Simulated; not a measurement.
# Calculations on YSi2Ir2

Part 1: Relaxation

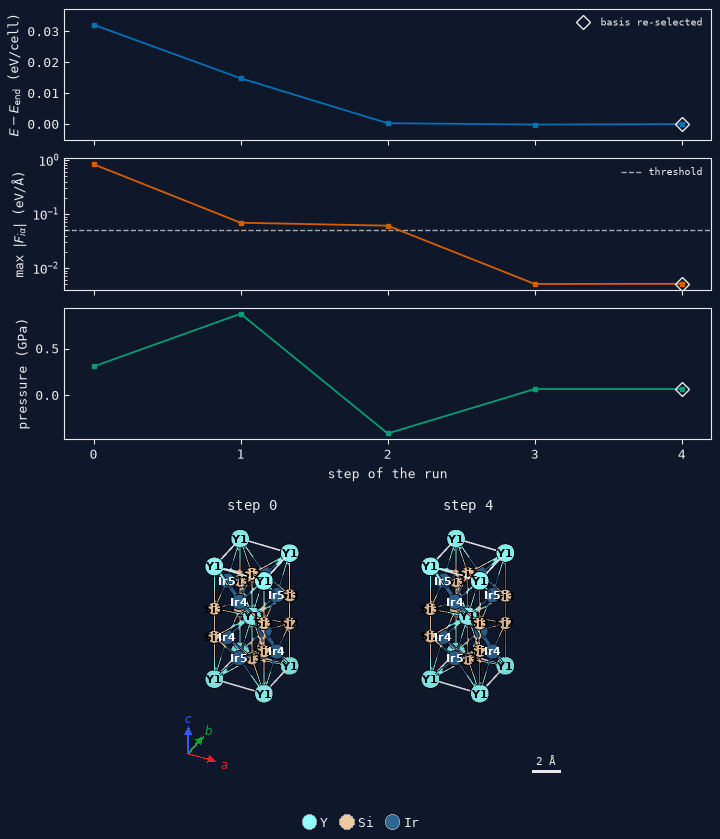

First and last geometry of a relaxation of a crystal of YSi2Ir2 (set up in I4/mmm) (coarse preliminary run), with the history of the run. The picture is a ball-and-stick view of the conventional cell (2 times the calculation's cell), seen from a free direction. Lengths and directions refer to the drawn axes.

Method: DFT PBEsol, scalar-relativistic, plane waves, PAW.

The input:
```yaml
crystal:
  lattice:
    - [-2.025, 2.025, 4.9525]
    - [2.025, -2.025, 4.9525]
    - [2.025, 2.025, -4.9525]
  atoms:
    - { symbol: "Y", position: [0.0, 0.0, 0.0] }
    - { symbol: Si, position: [0.375, 0.375, 0.0] }
    - { symbol: Si, position: [0.625, 0.625, 0.0] }
    - { symbol: Ir, position: [0.75, 0.25, 0.5] }
    - { symbol: Ir, position: [0.25, 0.75, 0.5] }
basis:
  ecutwfc: 420
kpoints:
  mp_grid: { grid: [8, 8, 8] }
hamiltonian:
  xc: pbesol
scf:
  occupations: { method: gaussian, width: 0.1 }
output:
  forces: true
  stress: true
  eigenvalues: true
relax:
  adjacent_minimum: "off"
  f_tol: 0.05
  max_steps: 80
  cell: { stress_tol: 0.5 }
```

Launched with:
```bash
dft run input.yaml --threads 1 --pin off --max-ram 2560MiB --backend cpu --events-out ev --progress --plain --runs-dir out
```

Question: Did the run converge, and what did it change?

Answer: It converged. The largest moves relative to the cell, 0.037 Å, are those of Si2 and Si3. Si2 goes along +c. Y and Ir stay in place. The volume changes by −0.6 %, with a = b 4.050 → 4.036 Å (−0.3 %), c 9.905 → 9.913 Å (+0.1 %). Among the contacts that change: Si2–Si3 2.476 → 2.404 Å, Y1–Si2 3.714 → 3.755 Å, Y1–Si2 (another image) 3.120 → 3.097 Å, Si2–Ir4 2.374 → 2.388 Å. The space group stays I4/mmm (No. 139). After 3 accepted moves (4 points after the start) the energy has fallen by 32.2 meV per cell of the calculation. Largest force component: 0.84 eV/Å at the start, 0.0051 eV/Å at the end. Pressure: 0.31 GPa at the start and 0.07 GPa at the end. The SCF was repeated once at an unchanged geometry on a basis and grid sized afresh for the cell, which shifted the energy by 0.1 meV per cell of the calculation at most. Cost: 53 s on 1 thread of Arm Neoverse V1, on a shared host, peak memory 0.46 GiB.

Part 2: Relaxation

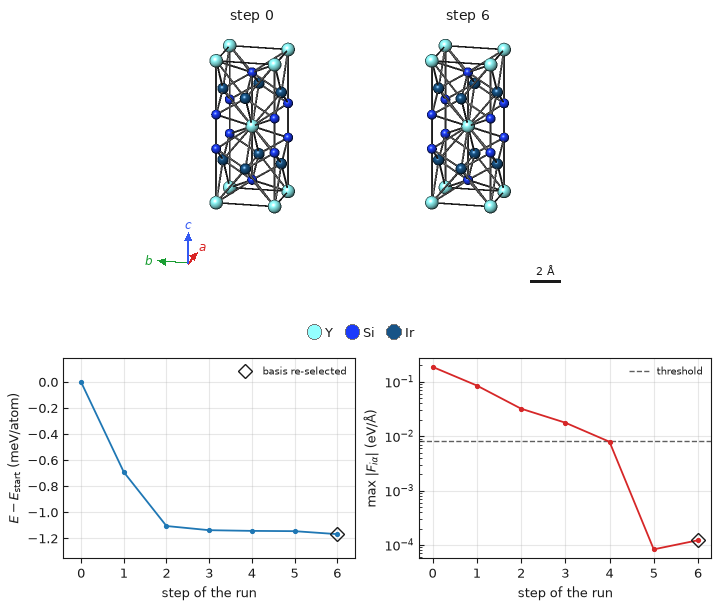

First and last geometry of a relaxation of a crystal of YSi$_{2}$Ir$_{2}$ (set up in Immm), with the history of the run. The picture is a ball-and-stick view of the cell of the calculation, seen from a free direction.

Case: uniaxial strain along a of -4.0 %; b, c and atoms relaxed.

These are results of DFT PBEsol, scalar-relativistic, plane waves, PAW, not measurements. Settings: plane-wave cutoff 420 eV; k-point mesh 10 × 10 × 4; occupations gaussian; smearing width 0.1 eV; no spin polarisation; cell relaxed at fixed a, angles; force threshold 0.008 eV/Å; at most 40 steps.

Question: Did the run converge, and what did it change?

Answer: It converged. The energy falls by 1.2 meV per atom in 5 accepted moves (6 points after the start). The largest force component goes from 0.19 to 0.00012 eV/Å. Pressure: 4.98 GPa at the start and 3.50 GPa at the end. The SCF was repeated once at an unchanged geometry on a basis and grid sized afresh for the cell, which shifted the energy by less than 0.05 meV per atom at most. The largest moves relative to the cell, 0.016 Å, are those of Ir atoms. Largest moves by element: Ir 0.016 Å, Si 0.005 Å. Y stays in place. The volume changes by +0.5 %, with a unchanged at 3.876 Å, b 4.078 → 4.101 Å (+0.6 %), c 10.008 → 10.003 Å (0.0 %). Some distances before and after: Ir–Y 3.237 → 3.257 Å, Ir–Y 3.155 → 3.141 Å, Ir–Si 2.336 → 2.348 Å, Si–Si 2.420 → 2.410 Å. The space group stays Immm (No. 71). Cost: 8.7 min on 1 thread of Arm Neoverse V1, on a shared host, peak memory 0.94 GiB.

Part 3: Series

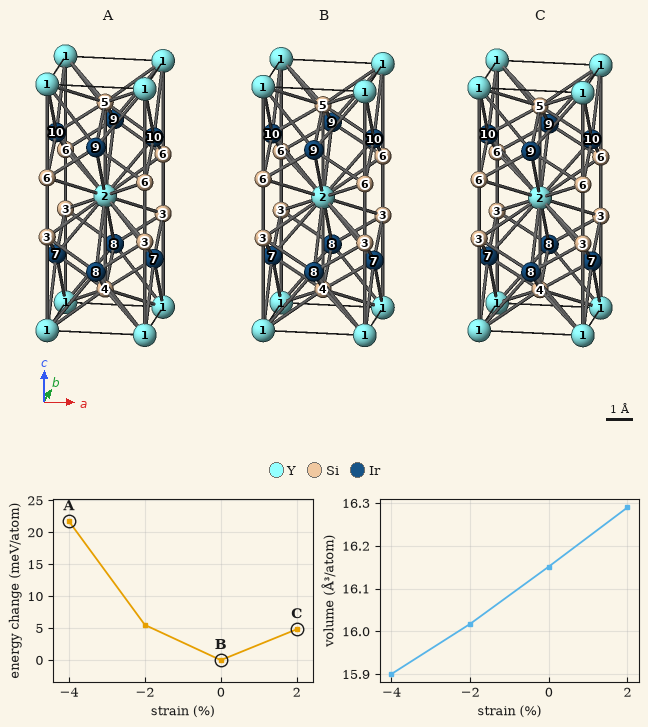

Members of a series of calculations on a crystal of YSi2Ir2 (set up in I4/mmm), marked on the first curve. Style: ball-and-stick. Shown: the cell of the calculation, slightly off an axis.

These are results of DFT PBEsol, scalar-relativistic, plane waves, PAW, not measurements. Set-up: plane-wave cutoff 420 eV; k-point mesh 10 × 10 × 4; occupations gaussian; smearing width 0.1 eV; no spin polarisation.

Q: Describe the series.

A: Uniaxial strain along a; b, c and atoms relaxed. A (strain −4.0 %): energy change 21.7 meV/atom, volume 15.90 Å³ per atom. B (strain 0.0 %): energy change 0.0 meV/atom, volume 16.15 Å³ per atom. C (strain 2.0 %): energy change 4.8 meV/atom, volume 16.29 Å³ per atom. The rest compares A with C. The volume changes by +2.4 %, with a 3.876 → 4.118 Å (+6.2 %), b 4.101 → 4.011 Å (−2.2 %), c 10.003 → 9.862 Å (−1.4 %). Some distances before and after: Ir–Y 3.257 → 3.170 Å, Ir–Y 3.141 → 3.220 Å, Si–Y 3.797 → 3.731 Å.
